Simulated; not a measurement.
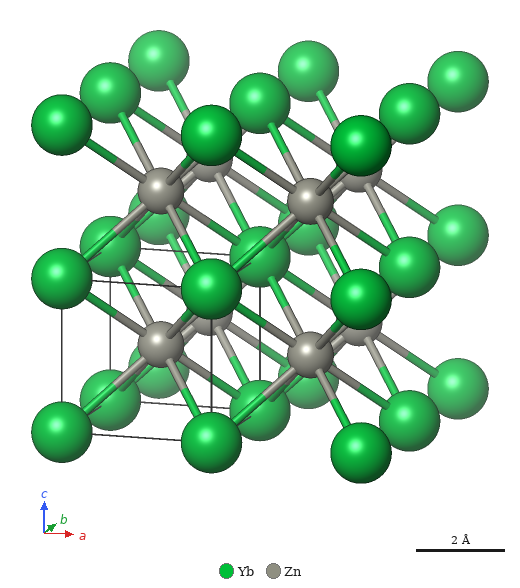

The starting point is a crystal of YbZn (set up in Pm-3m). Style: ball-and-stick. Shown: the cell of the calculation, repeated 2 × 2 × 2 with one cell outlined, slightly off an axis.

Method: DFT, r2SCAN, PAW with the program's default frozen-core files, scalar-relativistic. (plane-wave cutoff 500 eV; k-point mesh 9 × 9 × 9; occupations fermi dirac; smearing width 0.05 eV; no spin polarisation)

The variant: All lengths are scaled by −0.8 % (volume −2.5 %), the atoms keeping their fractional coordinates. No relaxation follows.

Input file:
```yaml
crystal:
  lattice:
    - [3.5814195398, 0.0, 0.0]
    - [0.0, 3.5814195398, 0.0]
    - [0.0, 0.0, 3.5814195398]
  atoms:
    - { symbol: Yb, position: [0.0, 0.0, 0.0] }
    - { symbol: Zn, position: [0.5, 0.5, 0.5] }
kpoints:
  mp_grid: { grid: [9, 9, 9] }
scf:
  occupations: { method: fermi_dirac, width: 0.05 }
hamiltonian:
  xc: r2scan
  pseudopotentials: { kind: paw }
output:
  forces: true
  stress: true
  eigenvalues: true
  efg: { contact_densities: true }
```

> What does the calculation give for the changed structure?

Some distances before and after: Yb–Zn 3.128 → 3.102 Å. The space group stays Pm-3m (No. 221). Energy change: −7.2 meV per atom. Pressure: −2.4 GPa before, −1.4 GPa after. All forces vanish by symmetry.

Of two timed runs behind this (inputs of 2 atoms), the shorter needed 11 s of wall time and the longer 20 s, on one thread (processor not recorded). The program was a development build.
